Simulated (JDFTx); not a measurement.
## Energy of Al along an even scaling of the cell

System: Al (Im-3m, 1 atom in the cell).
Method: Kohn-Sham DFT of a periodic cell, PBE, PseudoDojo-SR-PBE-0.5-standard, no spin polarisation (JDFTx 1.7.0 (patched build)).

The 7 runs differ only in the geometry, by an even scaling of the cell at fixed fractional positions. The structure derives from a Materials Project entry.

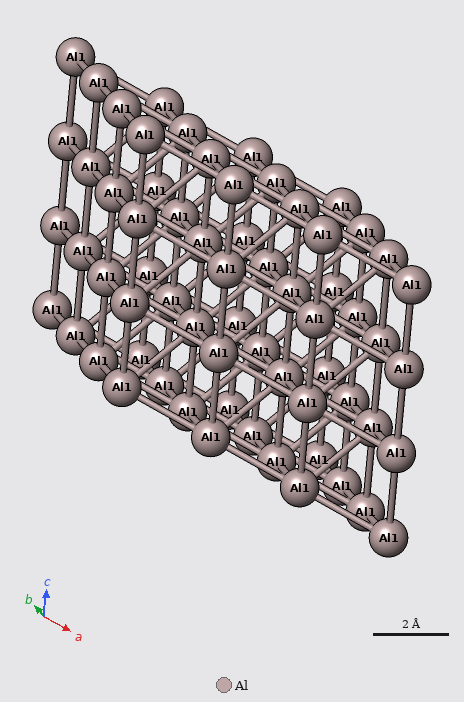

Figure 1. The structure of run 4 (ball-and-stick view of the cell of the calculation, repeated 3 × 3 × 3, seen slightly off an axis; atoms are numbered from 1 in the order of the input).

**Input of run 4**
```
lattice \
   -3.0069675285     3.0069675285     3.0069675285 \
    3.0069675285    -3.0069675285     3.0069675285 \
    3.0069675285     3.0069675285    -3.0069675285
coords-type Lattice
ion Al     0.0000000000     0.0000000000     0.0000000000 1

ion-species pseudo/Al.upf
elec-cutoff 20
elec-ex-corr gga-PBE
kpoint-folding 12 12 12
elec-smearing Fermi 0.0018374661
elec-n-bands 6
electronic-SCF nIterations 100 energyDiffThreshold 1e-08
electronic-minimize nIterations 30 energyDiffThreshold 1e-7
forces-output-coords Cartesian

dump-name run.$VAR
dump End Ecomponents EigStats BandEigs Kpoints Forces Stress
```

Command:
```bash
jdftx -c 1 -i Al.in -o Al.out
```

Lattice vectors (Å) and fractional positions of run 4:
```
  -1.591219    1.591219    1.591219
   1.591219   -1.591219    1.591219
   1.591219    1.591219   -1.591219
Al  0.000000  0.000000  0.000000
```

Run 5 differs from it as follows:
```diff
-   -3.0069675285     3.0069675285     3.0069675285 \
-    3.0069675285    -3.0069675285     3.0069675285 \
-    3.0069675285     3.0069675285    -3.0069675285
+   -3.0268818010     3.0268818010     3.0268818010 \
+    3.0268818010    -3.0268818010     3.0268818010 \
+    3.0268818010     3.0268818010    -3.0268818010
```

**Results, with one run withheld**

```csv
run,volume per atom (Å³),"free energy per atom, from the lowest run given (meV)",pressure (GPa)
1,15.149,46.60,9.44
2,15.471,29.79,7.28
3,15.793,17.11,5.35
4,16.116,8.14,3.59
5,16.438,?,?
6,16.760,0.00,0.53
7,17.083,0.26,−0.79
```

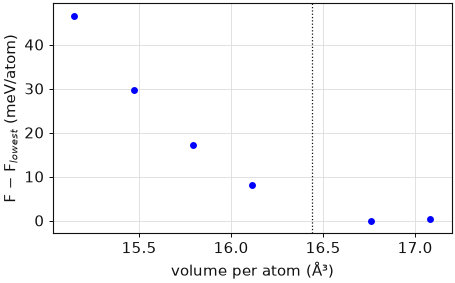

Figure 2. Free energy per atom of the runs given; the dotted line marks run 5.

Estimate the energy of run 5 from the others.

A cubic polynomial in V^(−2/3) (the Birch–Murnaghan form), fitted to the 6 runs given, misses them by at most 0.01 meV per atom. With x = V^(−2/3) − 0.15724 Å⁻², it reads F = 9.9683 + 3818.2 x + 3.5883e+05 x² + 1.3943e+05 x³ (meV per atom). At run 5 it gives 2.54 meV per atom, and the run itself gives 2.53. The slope of the fit gives a pressure −dF/dV of 1.99 GPa there, and the run prints 1.99 GPa. The fit has its minimum at 16.891 Å³ per atom, where V d²F/dV² gives 69.4 GPa: the bulk modulus at this level, since symmetry fixes the shape and the positions.

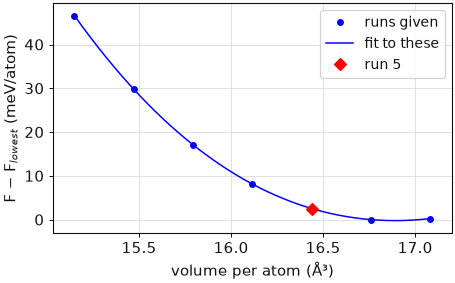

Figure 3. The fit and the withheld run.

**Some lines of the output (run 5)**
```
[...]
unit cell volume = 110.929
     Etot =       -2.0867176283153901
        F =       -2.0868658298182319
	HOMO-LUMO gap: +0.003449
	Optical gap  : +0.024702 at state 29 ( [ +0.083333 +0.250000 +0.250000 ] spin 0 )
```

Cost: 7 timed runs behind this (PBE equation of state) needed 8.4 to 8.8 s of wall time each (median 8.4 s), on one thread of Arm Neoverse V1. The hosts were shared with other jobs.
